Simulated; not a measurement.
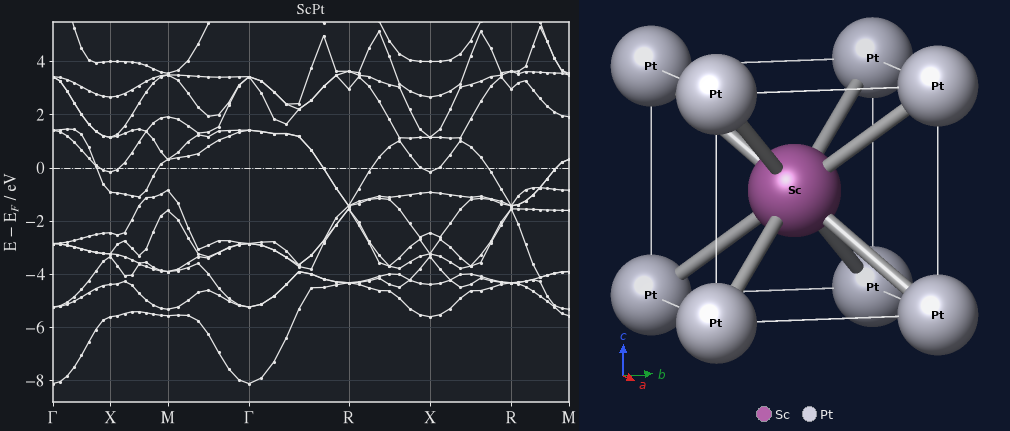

Describe the figure.

Band structure of ScPt, space group Pm-3m (No. 221), 2 atoms in the cell, beside the structure. DFT, LDA, all-electron PAW with datasets made for the crystal, scalar-relativistic, no spin polarisation, 10×10×10 k mesh, 260 eV cutoff. Energies are counted from the Fermi level. The path runs straight from each named point to the next.

A metal: 2 bands cross the Fermi level along this path. Bands cross the Fermi level on Γ–X, X–M, Γ–R, R–X, X–R and R–M, and not on M–Γ. At R the nearest levels lie 1.43 eV below and 2.96 eV above the Fermi level.

The cell is at −5 GPa in this functional. Spin-orbit coupling is left out, which matters for Pt.

Time and hardware: the run behind this (2 atoms in its input) took 11 s on one thread of Arm Neoverse V2, with a peak memory of 0.45 GiB. The host was shared with other jobs. The program was a development build.
